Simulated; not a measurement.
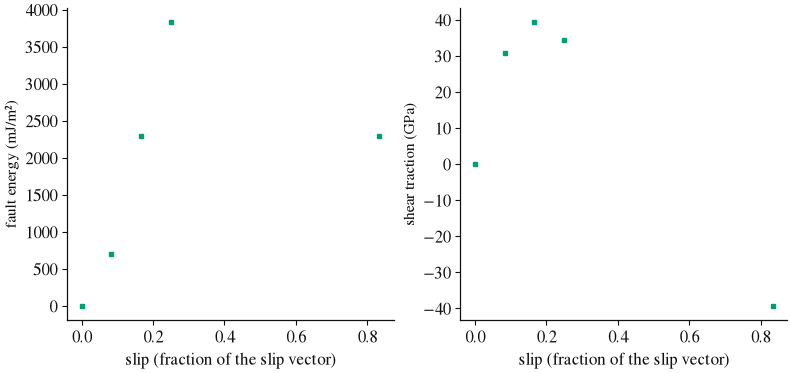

Plotted: fault energy and shear traction against slip for Ru, space group P6_3/mmc (No. 194).

Structure:
```yaml
crystal:
  lattice:
    - [1.36001, -2.35561, 0.00000]
    - [0.00000, 0.00000, -4.29677]
    - [8.16008, 4.71122, 0.00000]
  atoms:
    - { symbol: Ru, position: [0.50000, 0.75000, 0.83333] }
    - { symbol: Ru, position: [0.00000, 0.75000, 0.08333] }
    - { symbol: Ru, position: [0.50000, 0.75000, 0.33333] }
    - { symbol: Ru, position: [0.00000, 0.75000, 0.58333] }
    - { symbol: Ru, position: [0.00000, 0.25000, 0.91667] }
    - { symbol: Ru, position: [0.50000, 0.25000, 0.16667] }
    - { symbol: Ru, position: [0.00000, 0.25000, 0.41667] }
    - { symbol: Ru, position: [0.50000, 0.25000, 0.66667] }
```

Computed with an electronic-structure code: rigid slide of a crystal across a plane by tilting cell vector c, one fault a cell, unrelaxed, by plane-wave density functional theory with PAW datasets, free energies less that of the undisturbed cell; scalar-relativistic. Level: PBE, no spin polarisation.

- wave cutoff: 420 eV
- k mesh: 21×14×7
- occupations: Gaussian
- smearing width: 0.15 eV
- k shift: (0, 0, 0) (mesh steps)
- start: relaxed
- height of the cut: 0 (fraction of cell vector c)
- slip vector: (1, -1) (multiples of cell vectors a and b)

The points at slip 0.6667 and 0.8333 follow from computed ones by symmetry.

The points at slip 0.3333, 0.5000 and 0.6667 are left out of the plot. What values does the calculation give there?

```csv
slip (fraction of the slip vector),fault energy (mJ/m²),shear traction (GPa)
0.3333,5169.6,27.14
0.5000,6292.3,0.00
0.6667,5169.6,-27.14
```

Keep in mind: atoms far too close at some points of the scan.

Time and hardware: 6 of the runs behind this (PBE single point; inputs of 8 atoms) needed 50 s to 2.1 min of wall time each (median 1.9 min), on 2 threads of Intel Xeon Platinum 8488C (Sapphire Rapids). Launch command: `dft run input.yaml --threads 2 --pin off --max-ram 5120MiB --backend cpu --events-out ev --progress --plain --runs-dir out`. The hosts were shared, so the times are rough. The program was a development build.
